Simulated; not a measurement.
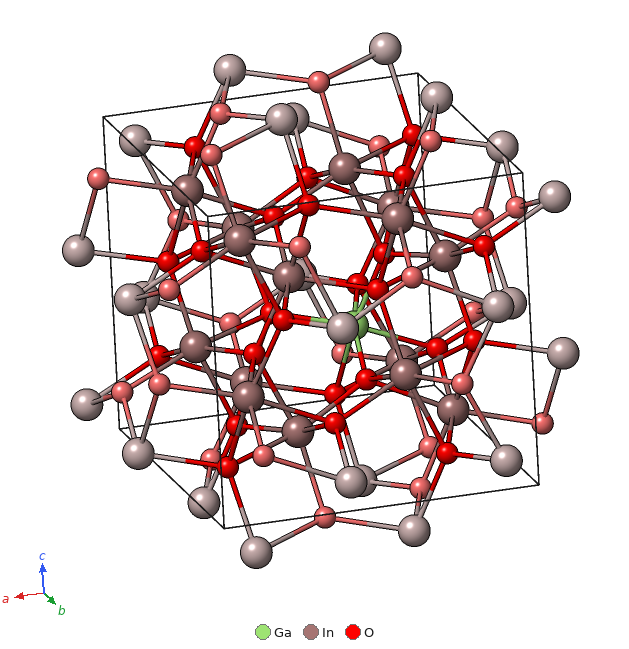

We look at a ball-and-stick model of the crystal from a general direction. The simulation cell is drawn as a box. Outside the box, the atoms bonded to those within are drawn, in fainter colours. Cell: a = 7.971 Å, b = 7.971 Å, c = 7.971 Å, α = 87.00°, β = 87.00°, γ = 87.00°.

Describe this structure.

The solid is In₁₅GaO₂₄. It belongs to space group R3 (No. 146) and has a rhombohedral (trigonal R) lattice. Atoms per cell: 40 (15 In, 1 Ga, 24 O). The neighbours of Ga are six O in a distorted octahedral arrangement at about 2.0 to 2.1 Å. Each In atom has six O at about 2.1 to 2.4 Å around it. Coordination numbers from the bonds drawn: O 4. The bonds build a three-dimensional framework.

The cell started as a structure as deposited in the Crystallography Open Database, repeated into a supercell with a point defect put in. The atoms were relaxed in a fixed cell with DFT, PBE, plane-wave PAW, scalar-relativistic.

At this level of theory the cell isn't at rest (compressed, at 5 GPa), so its distances can differ from those at equilibrium, the more so the softer the solid.

Run time: the run behind this (40 atoms in its input) took 11 min of wall time on one thread of Arm Neoverse V1, with a peak memory of 1.3 GiB. The command was `dft run input.yaml --threads 1 --pin off --max-ram 3072MiB --backend cpu --events-out ev --progress --plain --runs-dir out`. The host was shared with other jobs. The program was a development build.
